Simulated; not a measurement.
# A point defect in InP: what the electrons do

Supercell: a = 12.43 Å, b = 12.43 Å, c = 12.43 Å, α = 60.00°, β = 60.00°, γ = 60.00°.

Method: DFT PBE, scalar-relativistic, plane waves, PAW.

Core electrons are frozen (PAW), so the maps are meaningful between the atoms, not at the nuclei.

Part 1: The defect

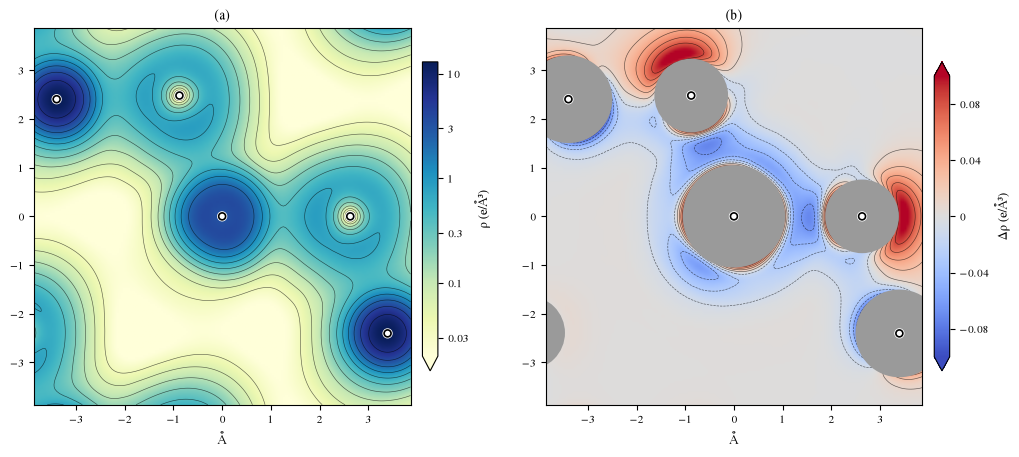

A point defect in InP, in a 54-site supercell (relaxed): (a) valence pseudo-density and (b) its difference from the perfect crystal, on a plane through the defect site (centre) and two of its neighbours; periodic copies of the defect may show near the edges. Circles mark nuclei; grey discs cover the cores in (b).

Host space group F-43m; k mesh 1×1×1 (Γ alone, too coarse to place levels well against the band edges), Gaussian smearing of 0.05 eV; spin-polarised. The defect started at one place with small seeded moments; other sites and spin states weren't tried.

> Which defect is it: interstitial Li, Y on an indium site or an indium vacancy?

Y on an indium site: the site holds an atom whose density differs from that of its host twins. Counted by group, the number of valence electrons is unchanged (the map also holds the semicore shells that the PAW files keep).

Part 2: States near the Fermi level

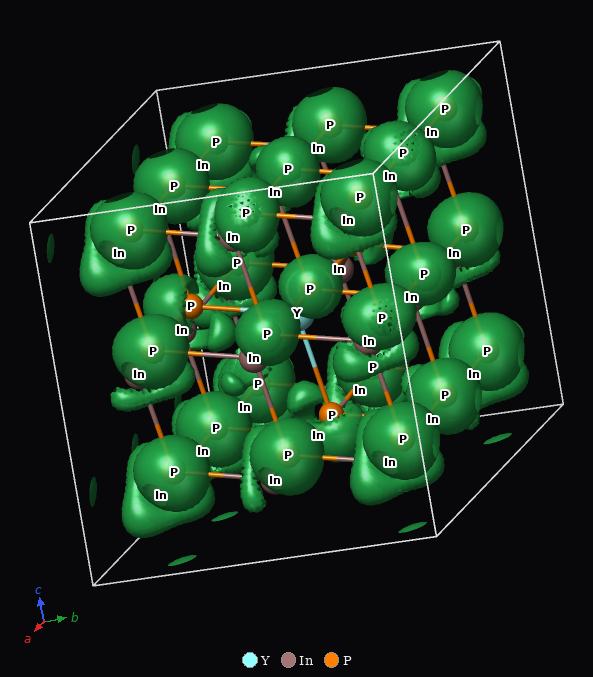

Y on an indium site in InP (54-site supercell, relaxed). Density of the Kohn–Sham states between +0.37 and +0.43 eV from the Fermi level (set midway between the highest filled and lowest empty level), scaled to one electron: green surface at 0.002 1/Å³, in the supercell (defect at the centre) seen slightly off an axis.

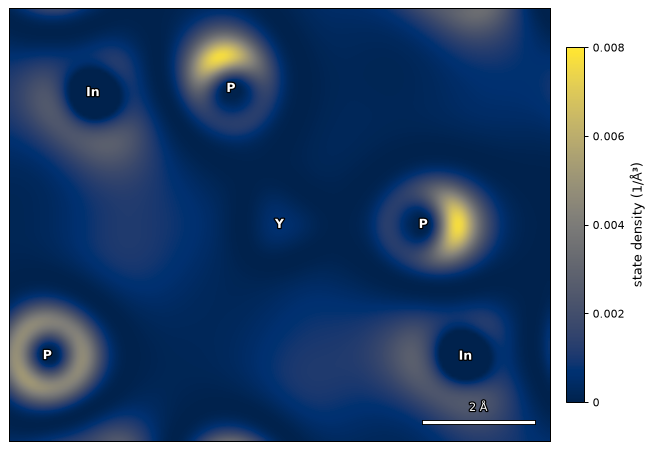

The same field as a map on a plane through the defect site (centre) and two of its neighbours; periodic copies of the defect may show near the edges.

> Describe this state.

The summed density of these states is spread over much of the cell: under 10 % lies on the five atoms within 2.7 Å of the site, out of 54.
- Shares are sums over atomic cells sized by the Bader volumes.
- Projected on a minimal set of atomic orbitals, a measure other than the cells, its character is In 5s (55 %) and P 3s (45 %).
- The window holds 2 spin-orbitals, empty.
- The perfect supercell's gap on this k mesh is 0.7 eV (semilocal functionals narrow gaps, and a coarse mesh can miss the band edges).

Part 3: Changing the charge

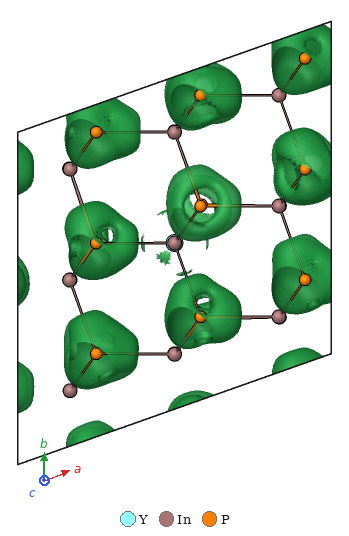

Y on an indium site in InP (54-site supercell, charge +1 at the neutral defect's positions). Change of density from the neutral defect, for each electron removed, positive where density is lost: green surfaces at +0.0015, none at −0.0015 1/Å³, in the supercell (defect at the centre) seen along the c axis (the regions close to the nuclei are left out). Cores are masked to 1.0 Å (Y), 0.9 Å (In) and 0.8 Å (P).

Host space group F-43m; k mesh 1×1×1 (Γ alone, too coarse to place levels well against the band edges), Gaussian smearing of 0.05 eV; spin-polarised; the charge is compensated by a uniform background, with no correction for the cell's size. The defect started at one place with small seeded moments; other sites and spin states weren't tried.

> Where does the charge come from or go?

The map is the change of the whole density, so it holds the host's screening as well as the carrier: under 10 % of it stands above the even share that like atoms far from the site hold, and about 10 % lies on the five atoms within 2.7 Å of the site, out of 54.
- Shares are sums over atomic cells sized by the Bader volumes.
- Neither charge state keeps a moment in this calculation; in the one with an odd electron count both spins share partly filled bands, which isn't shown to be the ground state.
- The charged cell has no gap at its Fermi level and the moment changes by less than the charge: the charge is exchanged largely with partly filled bands or levels, so in this small cell it isn't a clean charge state of the defect, whatever the isolated defect does.

Run times: 2.6 min (neutral defect), 8.6 s (perfect supercell), 56 s (state densities) and 3.8 min (charged defect), on 8 threads of Intel(R) Xeon(R) Platinum 8259CL CPU @ 2.50GHz (Skylake/Cascade Lake) (shared host).
